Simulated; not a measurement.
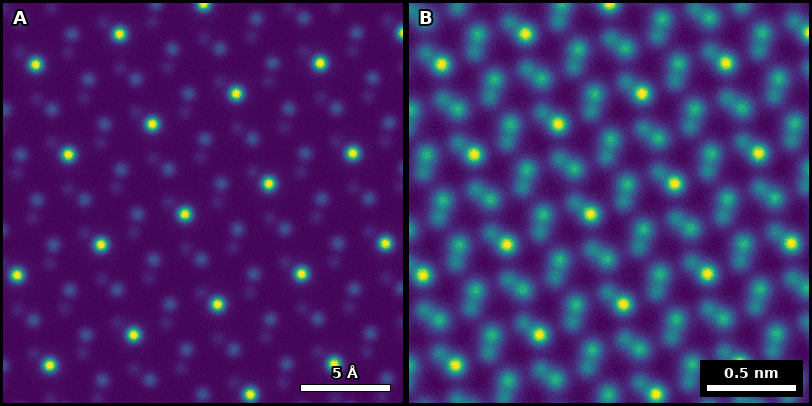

Two simulated images of the same area of Al3GaN4 (Pm, No. 6) along [010], with a probe of 0.63 Å. One is incoherent Z contrast (Z^1.7 per atom), the other the projected potential of neutral atoms blurred by the probe (iDPC-like, thin sample). Brightness is counted from the darkest point of the image. Shot noise was added. Structure used: coordinates from a relaxation with the program, DFT PBE, scalar-relativistic, plane waves, PAW.

Which panel is which, and how can one tell?

Answer. A is the Z-contrast image and B the potential image. The columns of 1 N per repeat reach about 8 % of the brightest peak (1 Ga) in A but about 42 % in B, mainly since the potential grows much more slowly with atomic number.

Timing: the PBE cell relaxation behind this (8 atoms in its input) took 72 s (wall time) on one thread of Arm Neoverse V2, with a peak memory of 0.42 GiB. The host was shared, and the program was a development build.
